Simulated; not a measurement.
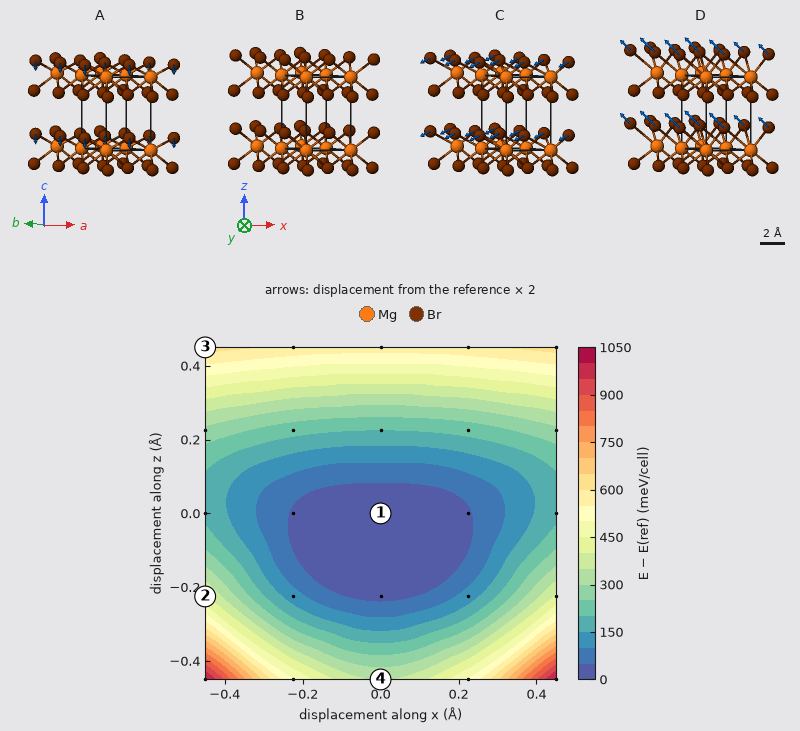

A scan of solid MgBr2 (P-3m1): a Br atom (one in each cell of 3 atoms) is moved over the plane of the Cartesian directions x and z, all else fixed. The map is interpolated between the computed points (dots). The frames are shuffled; each belongs to one numbered point. A ball-and-stick model of the cell of the calculation, repeated 1 × 2 × 1 with one cell outlined, seen nearly along the normal of the scanned plane. Blue arrows: displacements from the reference.

Computed with DFT PBEsol, scalar-relativistic, plane waves, PAW. Set-up: plane-wave cutoff 420 eV; k-point mesh 6 × 6 × 4; occupations gaussian; smearing width 0.05 eV; no spin polarisation. Energies (free energies at the smearing named) are counted from the cell as listed in its source, which wasn't relaxed.

> Which frame belongs to which numbered point?

Point 1 is frame B, at (0.000, 0.000) and 0 meV/cell; 2 is frame C, at (−0.450, −0.225) and 407 meV/cell; 3 is frame D, at (−0.450, 0.450) and 620 meV/cell; 4 is frame A, at (0.000, −0.450) and 345 meV/cell. In pairs of (displacement along x (Å); displacement along z (Å)): the lowest computed point lies at (0.000, 0.000) (0 meV/cell), the highest at (−0.450, −0.450), (0.450, −0.450) (1011 meV/cell).  Over the ranges scanned the energy rises more along the second axis, the displacement along z.

Limits of the set-up: without a dispersion correction the spacing of layers or molecules that only dispersion holds together is unreliable.

Cost: 15 of the runs behind this (PBEsol single point; inputs of 3 atoms) took 2.7 to 16 s of wall time each (median 11 s), on one thread of Arm Neoverse V1. Launch command: `dft run input.yaml --threads 1 --pin off --max-ram 2560MiB --backend cpu --events-out ev --progress --plain --runs-dir out`. The hosts were shared, and the program was a development build.
